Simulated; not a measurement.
**N: density, localisation and related maps**

```cif
data_structure
_symmetry_space_group_name_H-M 'P 1'
_symmetry_Int_Tables_number 1
_cell_length_a 4.0841
_cell_length_b 4.0841
_cell_length_c 5.3459
_cell_angle_alpha 90.000
_cell_angle_beta 90.000
_cell_angle_gamma 90.000
_cell_volume 89.17
loop_
_atom_site_label
_atom_site_type_symbol
_atom_site_fract_x
_atom_site_fract_y
_atom_site_fract_z
_atom_site_occupancy
N1 N 0.90463 0.90463 0.00000 1
N2 N 0.59537 0.40463 0.50000 1
N3 N 0.09537 0.09537 0.00000 1
N4 N 0.40463 0.59537 0.50000 1
```

Space group P4₂/mnm; a cell that goes back to a database of computed crystals (as listed there, or changed since), not necessarily the ambient phase.

Level of theory: DFT PBE+D3(BJ), scalar-relativistic, plane waves, PAW.

In a PAW calculation such maps are meaningful between the atoms, not at the nuclei.

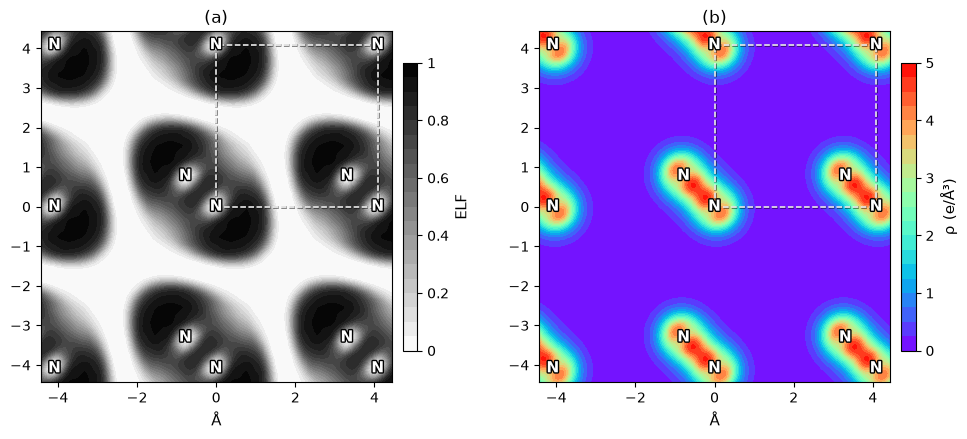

Figure 1. (a) electron localisation function; (b) valence pseudo-density on the (001) plane of the conventional cell.

Q: Read the bonding off the picture.

A:
- The plane passes through N nuclei.
- N–N (1.10 Å): ρ at the midpoint is about 4.6 e/Å³; the ELF peaks at about 0.85 between the atoms (inside overlapping PAW spheres, so only a guide); a short, multiple covalent bond.
- Between the atoms the lowest density in this plane is 0.002 e/Å³.
- The ELF also peaks beside N, away from the bonds: lone-pair regions.

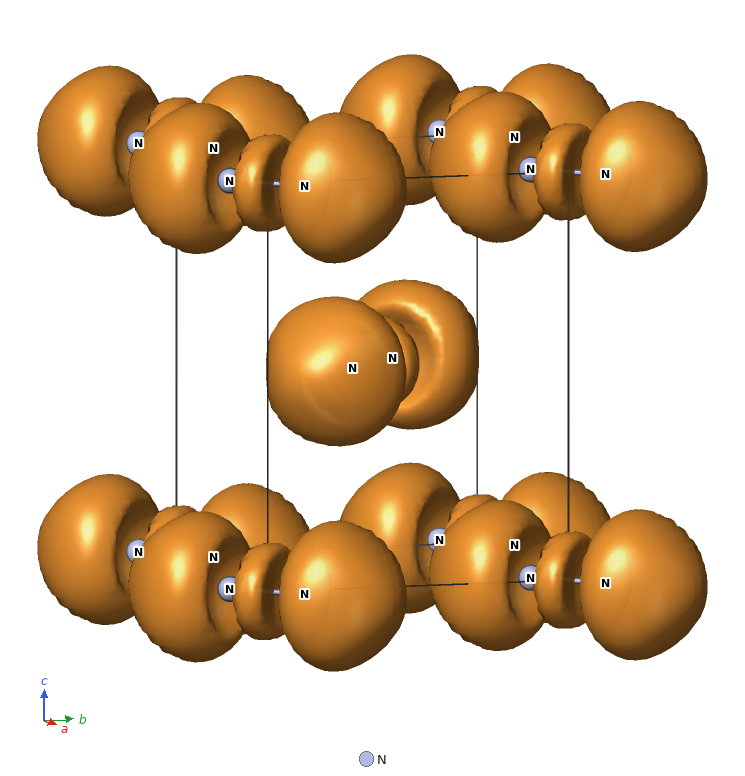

Figure 2. Isosurface of the ELF at 0.75 (orange), seen slightly off an axis. Core shells and regions of very low density are left out. Sticks mark near contacts.

Q: Where are the electrons localised?

A: The ELF exceeds this value in two regions between bonded N–N atoms (shared pairs) and four lobes on N, pointing away from the bonds (lone pairs), counted in one cell of 4 atoms. Any copies at cell faces, edges or corners count once.

Q: Does the calculation give a band gap?

A: It is gapped, with a Kohn–Sham gap of 7.0 eV at the computed k-points (the band edges may lie off the mesh, which would make the gap smaller).

The PBE+D3(BJ) relaxation behind this (4 atoms in its input) took 2.3 s (wall time) on one thread (processor not recorded). Command: `dft run input.yaml --threads 1 --pin off --max-ram 2560MiB --backend cpu --events-out ev --progress --plain --runs-dir out`. The program was a development build.
